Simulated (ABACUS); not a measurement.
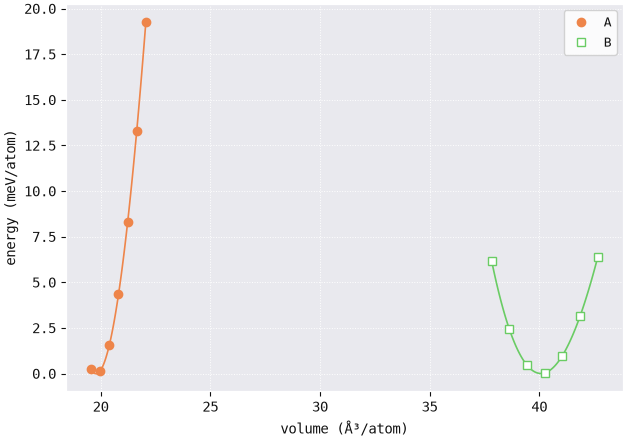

The figure compares two calculations of the energy against volume, each curve from its own zero. The first is for RbBr, space group Fm-3m (No. 225).

The cell holds 2 atoms.

Method: DFT in plane waves or numerical atomic orbitals with pseudopotentials, no spin polarisation; energies at scaled volumes of the given cell, shape and fractions fixed, counted from the fit's minimum, third-order Birch-Murnaghan fit (ABACUS 3.10.1). Level: PBEsol.

- k mesh: 7×7×7
- occupations: Fermi–Dirac
- smearing width: 0.05 eV
- potentials: PseudoDojo NC SR 0.4.1 PBEsol standard
- wave cutoff: 639.5 eV
- density cutoff: 2558 eV
- program settings: basis pw

In the second, Rb is replaced by Li on all its sites, which gives LiBr in the same structure. The second calculation uses wave cutoff 1006.821 eV.

> Which of A and B is the second calculation, and what did the change do?

A. The equilibrium volume falls from 40.08 to 19.79 Å³/atom (−51 %) and the bulk modulus rises from 13.9 to 28.9 GPa (+108 %).

V0 and the bulk modulus come from third-order Birch–Murnaghan fits.

Cost: 16 timed runs behind this (PBEsol equation of state; inputs of 2 atoms) needed 5.9 s to 1.8 min of wall time each (median 12 s), on 4 MPI ranks of Intel Xeon Platinum 8259CL (Skylake/Cascade Lake). Launch command: `OMP_NUM_THREADS=1 mpirun -np 4 abacus > log`. The hosts were shared with other jobs.
